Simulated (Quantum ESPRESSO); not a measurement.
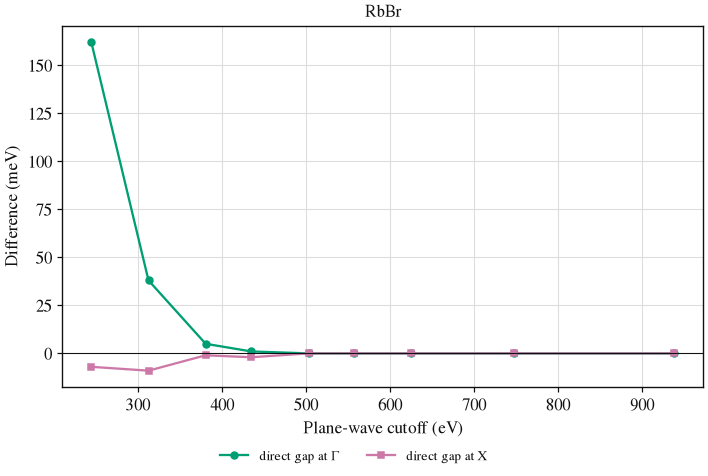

Gaps of RbBr, space group P1 (No. 1), 2 atoms in the cell, atoms moved at random, drawn with an rms of 0.05 Å (a = 4.847 Å, c = 11.871 Å (hexagonal axes)) as the plane-wave cutoff is raised, all else fixed. The plot shows differences from the last run. In reduced coordinates of the cell that was run, X is (0.5, 0, 0.5). Method: LDA, PseudoDojo 0.4 FR PBE standard, spin-orbit coupling, no magnetisation, 4×4×4 k mesh, cold smearing of 0.05 eV (Quantum ESPRESSO 7.5).

> Which plane-wave cutoff is enough for 10 meV?

The direct gap at Γ starts +162 meV from the last run and stays within 10 meV of it from 381 eV on. The direct gap at X stays within 10 meV of the last run throughout.

```
plane-wave cutoff  direct gap at Γ (eV)  direct gap at X (eV)
         244.9 eV                 3.956                 5.257
         312.9 eV                 3.832                 5.255
           381 eV                 3.799                 5.263
         435.4 eV                 3.795                 5.262
         503.4 eV                 3.794                 5.264
         557.8 eV                 3.794                 5.264
         625.9 eV                 3.794                 5.264
         748.3 eV                 3.794                 5.264
         938.8 eV                 3.794                 5.264
```

The potentials were made for another functional. LDA, GGA and most meta-GGA functionals understate gaps.

Time and hardware: 9 timed runs behind this (LDA single point with spin-orbit coupling; inputs of 2 atoms) took 20 s to 3.8 min of wall time each (median 80 s), on one thread of Arm Neoverse V1. Launch command: `OMP_NUM_THREADS=1 pw.x -in pw.in > pw.out`. The hosts were shared with other jobs.
